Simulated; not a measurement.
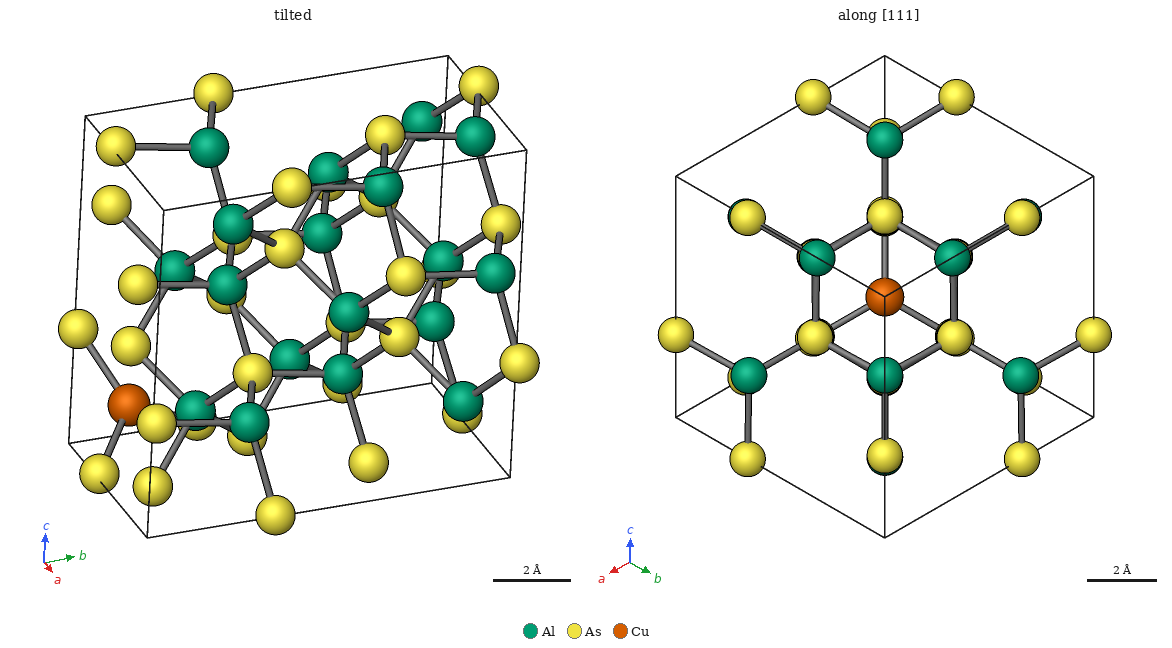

Drawn in the ball-and-stick manner and seen slightly off an axis and along [111]. The lines enclose the simulation cell; boundary atoms appear with their images.

It has the composition Al18CuAs18. The symmetry is that of R3m (No. 160), on a rhombohedral (trigonal R) lattice. Content of the cell: 18 Al, 1 Cu, 18 As (Z = 1). Cu is coordinated by three Al and three As (about 2.5 Å to Al, 2.4 Å to As). Counting atoms within bonding range gives coordination numbers of Al 4 to 5 (mean 4.2) and As 4 to 5 (mean 4.2). The bonds build a three-dimensional framework.

The structure was taken from a structure listed in the Materials Project, repeated into a supercell with a point defect put in. The atoms were relaxed in a fixed cell with DFT PBE, scalar-relativistic, plane waves, PAW.

The PBE relaxation behind this (37 atoms in its input) took 1.7 min of wall time on 4 threads of Intel Xeon Platinum 8488C (Sapphire Rapids), with a peak memory of 3.8 GiB. The host was shared, and the program was a development build.
